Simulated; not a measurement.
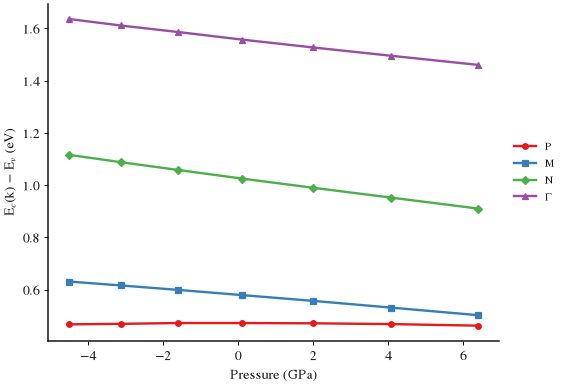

Lowest conduction level at each named k point, counted from the valence-band top at M. In reduced coordinates of the cell that was run, P is (0.25, 0.25, 0.25), M is (−0.5, 0.5, 0.5) and N is (0, 0.5, 0).

System: Si, space group I4/mmm, 4 atoms in the primitive cell. The cell is scaled at fixed shape and fractional positions. At 21.26 Å³/atom, a = 6.651 Å, c = 3.845 Å (tetragonal axes). Level of theory: r2SCAN, all-electron LAPW, no spin polarisation, no spin-orbit coupling, 8×8×8 k mesh, Fermi-Dirac smearing of 0.05 eV.

> How does each level move from −4.5 GPa to 6.4 GPa?

P stays within 0.01 eV, M falls by 0.13 eV, N falls by 0.21 eV and Γ falls by 0.18 eV.

> What are the pressure coefficients?

Straight lines through the points have slopes of 0 at P, −12 at M, −19 at N and −16 at Γ (meV per GPa).

The values:
```
pressure  P (eV)  M (eV)  N (eV)  Γ (eV)  volume (Å³/atom)
−4.5 GPa    0.47    0.63    1.12    1.64             22.53
−3.1 GPa    0.47    0.62    1.09    1.61             22.11
−1.6 GPa    0.47    0.60    1.06    1.59             21.68
 0.1 GPa    0.47    0.58    1.02    1.56             21.26
 2.0 GPa    0.47    0.56    0.99    1.53             20.83
 4.1 GPa    0.47    0.53    0.95    1.49             20.41
 6.4 GPa    0.46    0.50    0.91    1.46             19.98
```

The smallest gap over all k points computed is 0.47, 0.47, 0.47, 0.44, 0.38, 0.31 and 0.23 eV in turn; it lies up to 0.23 eV under the lowest value plotted. LDA, GGA and most meta-GGA functionals understate gaps. This isn't the form of Si at room conditions, which is diamond.

Cost: 7 timed runs behind this (r2SCAN single point; inputs of 4 atoms) took 9.5 to 11 s of wall time each (median 10 s), on 2 threads of Arm Neoverse V2. Launch command: `dft run input.yaml --threads 2 --pin off --max-ram 8192MiB --backend cpu --events-out ev --progress --plain --runs-dir out`. The hosts were shared, and the program was a development build.
